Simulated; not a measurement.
Consider Hf₈Si₈NO₃₁ (cell charge −1, with a compensating background) (cell with a defect).

```
CELL_PARAMETERS angstrom
0.00000 -6.64549 -6.01445
6.64549 0.00000 6.01445
-6.64549 0.00000 6.01445
ATOMIC_POSITIONS crystal
Hf 0.99895 0.12506 0.62442
Hf 0.50117 0.87460 0.87460
Hf 0.99895 0.62442 0.12506
Hf 0.48806 0.36861 0.36861
Hf 0.99763 0.49956 0.49956
Hf 0.49979 0.25008 0.74872
Hf 0.00820 0.01035 0.01035
Hf 0.49979 0.74872 0.25008
Si 0.50280 0.62699 0.62699
Si 0.99970 0.37495 0.87517
Si 0.50340 0.12461 0.12461
Si 0.99970 0.87517 0.37495
Si 0.00319 0.25135 0.25135
Si 0.49961 0.99954 0.49940
Si 0.00057 0.75090 0.75090
Si 0.49961 0.49940 0.99954
N 0.18641 0.24905 0.24905
O 0.68314 0.00150 0.49976
O 0.18621 0.75321 0.75321
O 0.68314 0.49976 0.00150
O 0.50528 0.63219 0.44604
O 0.00160 0.37906 0.69408
O 0.50090 0.12670 0.94106
O 0.99416 0.86984 0.18977
O 0.31521 0.31684 0.81727
O 0.80904 0.06763 0.06763
O 0.31521 0.81727 0.31684
O 0.81764 0.56851 0.56851
O 0.50528 0.44604 0.63219
O 0.99416 0.18977 0.86984
O 0.50090 0.94106 0.12670
O 0.00160 0.69408 0.37906
O 0.31569 0.62249 0.62249
O 0.81562 0.37287 0.87396
O 0.31692 0.11879 0.11879
O 0.81562 0.87396 0.37287
O 0.49872 0.68116 0.99721
O 0.99556 0.43280 0.24856
O 0.50205 0.18278 0.50017
O 0.00197 0.93377 0.74729
O 0.68477 0.80984 0.80984
O 0.18437 0.55638 0.05853
O 0.68504 0.30661 0.30661
O 0.18437 0.05853 0.55638
O 0.99556 0.24856 0.43280
O 0.49872 0.99721 0.68116
O 0.00197 0.74729 0.93377
O 0.50205 0.50017 0.18278
```

Level of theory: DFT PBE, scalar-relativistic, plane waves, PAW.

Question: Predict the valence pseudo-density and electron localisation function between the atoms.

Answer: Si–N (1.66 Å): the density is about 1.2 e/Å³ at the midpoint; the ELF peaks at about 0.90 between the atoms: a short, strongly polar bond.

Question: Metal or insulator at this level of theory?

Answer: It is gapped, with a Kohn–Sham gap of 4.2 eV at the computed k-points, an upper bound to the gap of this method.

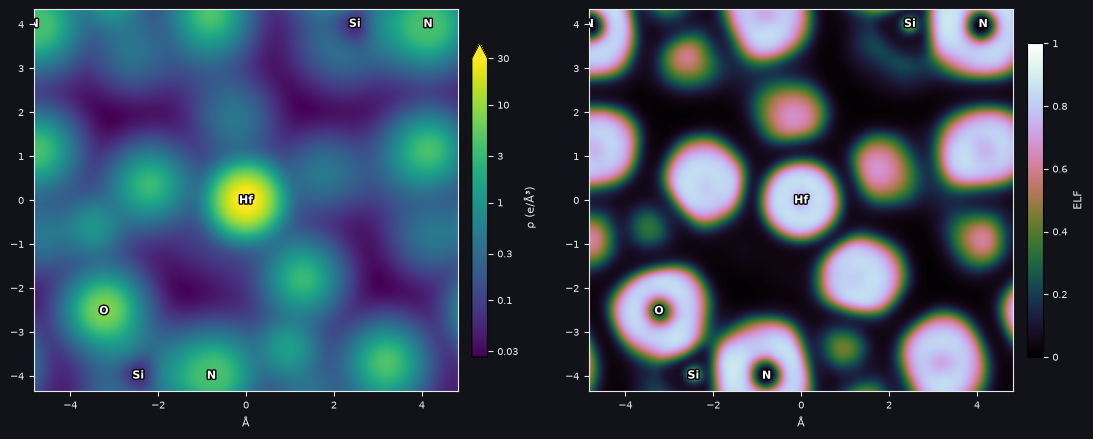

Computed valence pseudo-density and electron localisation function on the (001) plane of the calculation cell, in this order. Atoms just off the plane (Hf, 0.9 Å away, Si, 0.9 Å away and O, 0.4 Å away) can leave unmarked features too.

In a PAW calculation such maps are meaningful between the atoms, not at the nuclei.

Cost: the PBE relaxation behind this (48 atoms in its input) took 93 s of wall time on 4 threads of Intel Xeon Platinum 8488C (Sapphire Rapids), with a peak memory of 2.3 GiB. The command was `dft run input.yaml --threads 4 --pin off --max-ram 10240MiB --backend cpu --events-out ev --progress --plain --runs-dir out`. The host was shared, and the program was a development build.
